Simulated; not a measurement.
**Single-point calculation of TaN (part 2 of 2)**

The same run, continued: TaN (2 atoms in the cell); DFT r2SCAN+U, scalar-relativistic, plane waves, PAW, Ueff = 3 eV on Ta atom 1 d, spin-polarised; cutoff 500 eV, 7×7×7 k-mesh, Gaussian smearing of 0.05 eV, collinear spins. The structure derives from an entry of the Crystallography Open Database. It belongs to a series of runs on one base structure; here: from atoms, default search.

### Output, continued
```
SCF iter   1: F=-10327.051052 eV  HF=-10325.770096 eV  |F-HF|=1.28e0  |Δ(HF+E_count)|=         —  Δρ=6.54e-2 (↑6.26e-2 ↓6.54e-2)  dr2=5.51e-1  dr2_τ=1.31e-1  dr2_m=6.60e-1  M=0.964 μB ∫|m|=1.420 μB  β_m=0.44  ethr=3.06e-3  ⟨swp⟩=1.0  Hψ=38141  notcnv=0
preconditioner: auto → none  [insulator: Δε(μ)=0.099 eV  Ē_g=14.352 eV  σ=0.050 eV  W_gap=0.83  n_scr=8 (ndim 8)  ℏωp=25.3 eV  f_vac=0.000  D(μ)=0.36/eV (n_scr^D=0)  ε∞_Penn≈4.1]
SCF iter   2: F=-10327.752898 eV  HF=-10326.709324 eV  |F-HF|=1.04e0  |Δ(HF+E_count)|=   9.39e-1  Δρ=4.78e-2 (↑4.78e-2 ↓4.54e-2)  dr2=1.27e-1  dr2_τ=1.03e-2  dr2_m=3.60e-1  M=0.558 μB ∫|m|=1.079 μB  β_m=0.39  ethr=3.06e-3  ⟨swp⟩=2.5  Hψ=8918  notcnv=0  κ⁻¹=1.0e0(r=1)
SCF iter   3: F=-10328.165327 eV  HF=-10327.532141 eV  |F-HF|=6.33e-1  |Δ(HF+E_count)|=         —  Δρ=3.38e-2 (↑3.38e-2 ↓3.23e-2)  dr2=7.00e-2  dr2_τ=2.68e-3  dr2_m=1.81e-1  M=0.196 μB ∫|m|=0.686 μB  β_m=0.36  ethr=7.05e-4  ⟨swp⟩=2.2  Hψ=9441  notcnv=0  defer=352
Mixer restart at iter 3: flushing history
SCF iter   4: F=-10328.236882 eV  HF=-10327.873555 eV  |F-HF|=3.63e-1  |Δ(HF+E_count)|=   3.41e-1  Δρ=2.41e-2 (↑2.41e-2 ↓2.33e-2)  dr2=3.64e-2  dr2_τ=9.73e-4  dr2_m=9.19e-2  M=0.157 μB ∫|m|=0.573 μB  β_m=0.30  ethr=3.89e-4  ⟨swp⟩=2.2  Hψ=7242  notcnv=0  defer=394  κ⁻¹=1.0e0(r=1)
SCF iter   5: F=-10328.394253 eV  HF=-10328.366308 eV  |F-HF|=2.79e-2  |Δ(HF+E_count)|=   4.93e-1  Δρ=1.08e-2 (↑1.08e-2 ↓9.51e-3)  dr2=2.51e-3  dr2_τ=2.83e-4  dr2_m=1.96e-2  M=0.012 μB ∫|m|=0.207 μB  β_m=0.33  ethr=2.02e-4  ⟨swp⟩=2.2  Hψ=10573  notcnv=0  defer=473  κ⁻¹=5.5e-3(r=2)
SCF iter   6: F=-10328.402763 eV  HF=-10328.390331 eV  |F-HF|=1.24e-2  |Δ(HF+E_count)|=   2.40e-2  Δρ=8.21e-3 (↑8.21e-3 ↓7.81e-3)  dr2=8.23e-4  dr2_τ=1.92e-4  dr2_m=1.24e-2  M=0.011 μB ∫|m|=0.151 μB  β_m=1.00  ethr=1.39e-5  ⟨swp⟩=2.6  Hψ=10158  notcnv=0  defer=504  κ⁻¹=5.4e-3(r=3)
SCF iter   7: F=-10328.410548 eV  HF=-10328.409982 eV  |F-HF|=5.66e-4  |Δ(HF+E_count)|=   1.97e-2  Δρ=1.57e-3 (↑1.14e-3 ↓1.57e-3)  dr2=3.63e-4  dr2_τ=3.57e-5  dr2_m=2.95e-4  M=0.007 μB ∫|m|=0.039 μB  β_m=0.43  ethr=4.57e-6  ⟨swp⟩=3.1  Hψ=10641  notcnv=0  defer=505  κ⁻¹=6.6e-4(r=4)
SCF iter   8: F=-10328.410992 eV  HF=-10328.410609 eV  |F-HF|=3.82e-4  |Δ(HF+E_count)|=   6.27e-4  Δρ=5.80e-4 (↑5.80e-4 ↓5.42e-4)  dr2=7.54e-5  dr2_τ=1.67e-6  dr2_m=3.57e-5  M=0.001 μB ∫|m|=0.015 μB  β_m=1.00  ethr=2.02e-6  ⟨swp⟩=2.3  Hψ=8533  notcnv=0  defer=511  κ⁻¹=2.7e-4(r=5)
WARN: the starting moments were not kept: the SCF closed with an absolute magnetisation of 8.5e-6 μB, where they sum to 2 μB in size (1 site). That is at most 0.1 of that sum. Measured as dr2_m measures the in/out step, that magnetisation stands 1.6e-11 eV from none, at or under the dr2_threshold of 1.0e-7 eV: it is no larger than a step whose dr2_m would equal this threshold. The system may hold no moment; this SCF shows only that its start led to no more than that. To try another start: raise the starting moments (crystal.atoms[].spin, magnetization.per_species, magnetization.initial_magnetization, or on a non-collinear deck that types none of these the spinor_matrix: blocks that start its atoms; where the total moment is fixed, keep their sum and leave initial_magnetization as it is; typed ones take the place of any that the run laid by itself, positive ones on a crystal's lanthanoids without a Hubbard term where scf.initial_density.shell_occupations: [] is typed) or, if the notice of its spin-set hold's release reads "site moments contracting" or "site moments show no strong build", lengthen the hold (scf.mixing.spin_hold: { on: { confirm: 4 } }). Each may lead to a state that holds a moment. A second SCF, from the converged charge density, with the starting moments and any scf.initial_density.shell_occupations laid on it anew, would have followed, and was not run: the deck does not ask for one (magnetization.retry_lost_moments is false, the default). To let it run, set magnetization.retry_lost_moments: true and run the deck again, where that key's refused combinations let it; where memory then withholds it, that run's warning says so.
this state was not tested for a lower state beside it, because the mixer in use, unlike msr1, does not test its closes by its own steps (another_mixer; see scf.mixing.algorithm and scf.lower_state_search)
SCF converged after 20 iterations
Magnetization: 0.0000 μB (9.0000 up, 9.0000 down)
Absolute magnetization: 0.0000 μB (∫|ρ↑−ρ↓|, with the PAW one-centre terms)
Spin contamination: 0.0000 ħ² per cell (⟨S²⟩ above its minimum at these occupations)
Per-site moments (μB) at R_I (Å): [(1.3205936632119322e-6, 0.9182373180157438), (-1.622313027878487e-6, 0.9182373180157438)]
Free energy (F): -10328.411114 eV
Harris-Foulkes:  -10328.411114 eV  (|F-HF|=2.36e-11)
Internal energy: -10328.410666 eV  (E = F + TS)
E sigma→0 (E₀):  -10328.410890 eV
Entropy (-TS):   -0.000448 eV (-0.224 meV/atom)
Fermi energy:    20.405501 eV
--- Per-component energies (eV) ---
  E_band       = -67.265420
  E_kinetic    = 501.551269
  E_local      = -603.599018  (includes V_loc(G=0)·N_el)
  E_nonlocal   = 59.333388
  E_hartree    = 203.814876
  E_xc         = -265.948929
  E_vxc        = -308.650185  (∫ρ·V_xc dr)
  E_hubbard    = 3.363204  (on-site DFT+U / exact-exchange correction)
  E_vhub       = 1.196464  (the Hubbard potential's part of the band-sum identity)
  E_paw        = -8552.117403  (= ΣΔE_a)
  E_vpaw       = -140.527257  (= ΣTr[D̂ρ^β])
  E_aug_tail   = 0.000081  (compensation charges beyond the density's cutoff)
  E_vtau       = 15.800077  (kinetic-family band-sum trace: ∫τ·v_τ [+ j·A + Jᵃ·Aᵃ] dr)
  E_ewald      = -1674.022290
  E_core_change = -0.785845  (= ΣΔE_core)
  E_smearing   = -0.000448  (= −TS)
  E_closure    = 0.000000  (closes the sum)
  Σ components = -10328.411114   (vs F -10328.411114, Δ=0.00e0)
--- Forces (eV/Å), atoms counted from 1 ---
  atom   1  Ta     0.00000000     0.00000000     0.00000000
  atom   2  N      0.00000000     0.00000000     0.00000000
  max |Σ_I F_I| component: 2.59e-16 eV/Å
--- Stress (GPa, compression-positive) ---
        2.860554       0.000000       0.000000
        0.000000       2.860554       0.000000
        0.000000       0.000000       2.272942
  P = ⅓ Tr σ = 2.6647 GPa (26.647 kbar)
--- Band table (eV; the first three rows and the last of 64) ---
  k-point 0 ↑: bands = ["-50.3330", "-15.9717", "-15.7297", "-15.7297", "1.5495", "15.5646", "15.5646", "15.7837", "17.2000", "22.7059", "24.1122", "24.1122", "25.1203", "25.1203"]
  k-point 1 ↑: bands = ["-50.3229", "-16.1606", "-15.7145", "-15.7145", "1.9603", "14.5011", "15.7395", "15.7395", "18.2760", "22.6541", "22.6541", "23.4263", "25.8105", "25.8105"]
  k-point 2 ↑: bands = ["-50.3000", "-16.5651", "-15.6804", "-15.6804", "2.9769", "12.4201", "16.1563", "16.1563", "20.3859", "21.1247", "21.1247", "25.0636", "25.3761", "25.3761"]
  k-point 31 ↓: bands = ["-50.1956", "-16.5808", "-16.4352", "-16.1776", "3.8003", "12.4450", "13.4645", "15.8981", "19.5743", "25.0961", "25.3524", "26.9184", "28.2022", "30.4975"]
Occupation matrices written to [file]
--- Löwdin populations: 2 sites ---
  site symbol       q [e]    m [muB]
     0     Ta     12.1381     0.0000
     1      N      5.7682    -0.0000
  spilling = 0.005204 (of n_electrons = 18.000000)
--- Occupation matrices: 1 shell (run DFT+U table (all-electron-ortho-atomic); ε = 3.61e-4) ---
  Ta0 d_5D: site group D3h (-6m2)
  Ta0 d_5D up     Tr n = 1.8433  λ = 0.261 0.261 0.416 0.416 0.491  [2× xz 0.50 E''(1.00) | 2× x2-y2 0.50 E'(1.00) | z2 1.00 A1'(1.00)]
  Ta0 d_5D dn     Tr n = 1.8433  λ = 0.261 0.261 0.416 0.416 0.491  [2× xz 0.50 E''(1.00) | 2× x2-y2 0.50 E'(1.00) | z2 1.00 A1'(1.00)]
  Tr n, λ and their labels are of the run-group-symmetrised matrices; stabiliser: 24 of 24 elements of G0×{1,Θ} (closed), max defect 7.0e-6 at τ = 7.7e-5
```

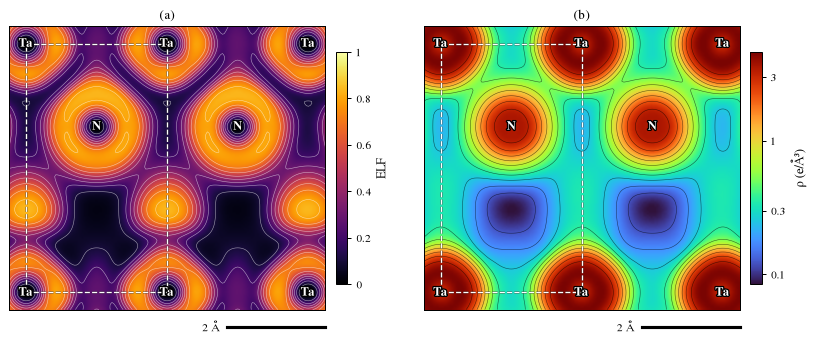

Figure 1. (a) ELF; (b) valence charge density (pseudo) on the (110) plane of the conventional cell. The section cuts through Ta and N sites. Ta–N (2.23 Å): ρ at the midpoint is about 0.53 e/Å³; the ELF is about 0.20 at the midpoint (no shared pair; the contact is polar). Ta–Ta (2.88 Å): ρ at the midpoint is about 0.29 e/Å³; the ELF is about 0.25 at the midpoint (no shared electron pair). Away from the nuclei the density in this plane falls to 0.08 e/Å³ at its lowest. The strong features right at Ta lie inside the PAW spheres (semicore, d or f shells) and say nothing about bonding. The plotted fields are those of the smooth pseudo-waves, so they aren't physical inside the PAW spheres.

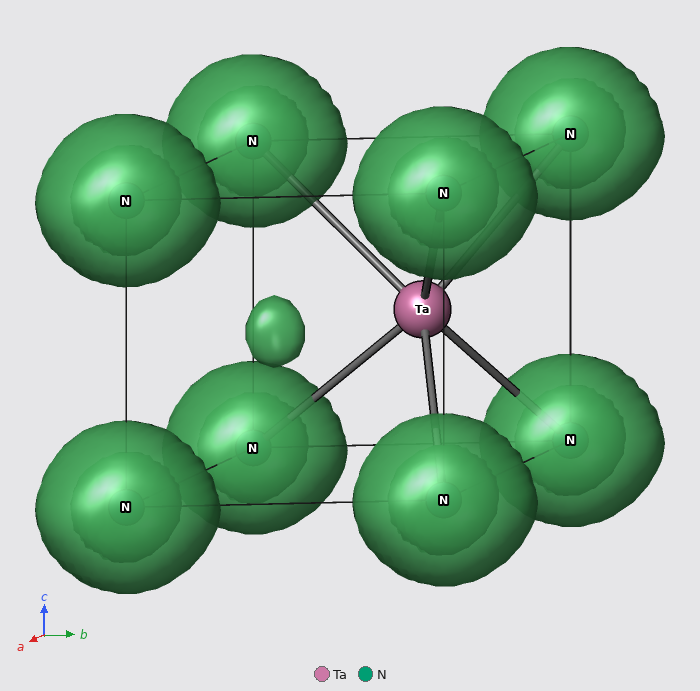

Figure 2. Isosurface of the ELF at 0.75 (green), seen slightly off an axis. Core shells and regions of very low density are left out. Sticks mark near contacts. The outline is the cell set on symmetry axes. Profiles from the grid: Ta–N (2.23 Å): the ELF is about 0.20 at the midpoint; a polar contact without a shared pair, in a metal. Ta–Ta (2.88 Å): the ELF is about 0.25 at the midpoint; no localised pair between them.

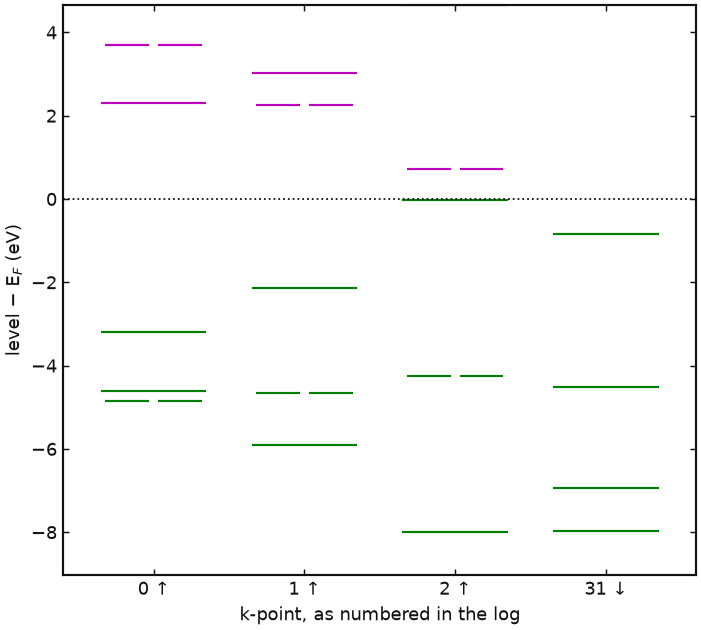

Figure 3. Kohn–Sham levels near the Fermi level (dotted) at the few k-points that the log prints; levels within 0.02 eV of each other stand side by side. The system is metallic on the full mesh.

The run was set up as follows.

### Input file
```yaml
crystal:
  lattice:
    - [2.93800111, 0.0, 0.0]
    - [-1.46900055, 2.5443836, 0.0]
    - [0.0, 0.0, 2.88300221]
  atoms:
    - { symbol: Ta, position: [0.3333333333, 0.6666666667, 0.5], spin: 2.0 }
    - { symbol: "N", position: [0.0, 0.0, 0.0] }
basis:
  ecutwfc: 500
  ecutrho_ratio: 4
kpoints:
  mp_grid: { grid: [7, 7, 7] }
hamiltonian:
  xc: r2scan
  hubbard: { sites: [{ site: 0, l: d, u_eff: 3.0 }] }
scf:
  occupations: { method: gaussian, width: 0.05 }
output:
  forces: true
  stress: true
  eigenvalues: true
  populations: true
  hubbard: { sites: [{ site: 0, l: d }] }
  write_density: true
  write_potential: true
  elf: true
  volumetric_format: npy
magnetization:
  spin_polarized: true
```

Run as:
```bash
dft run input.yaml --threads 2 --pin off --max-ram 3072MiB --backend cpu --events-out ev --progress --plain --runs-dir out
```

### Summary

- outcome: converged
- space group (tolerance 0.01 Å): P-6m2 (187)
- electrons treated: 18
- free energy: −10328.4111 eV
- Fermi energy: 20.406 eV
- gap on the k-point mesh: none (metallic)
- net moment of the cell: 0.00 μB
- integrated absolute moment: 0.00 μB
- pressure: 2.66 GPa
- largest force (length of the vector): under 0.001 eV/Å
- hardware: 2 threads of Arm Neoverse V2, 24 GiB of memory available, shared host
- wall time: 19 s (CPU time 36 s)
- peak memory: 0.52 GiB

### Notes

Warnings of the run: starting moments were lost or changed; no lower state was ruled out. Spin–orbit coupling is left out, which matters for Ta.
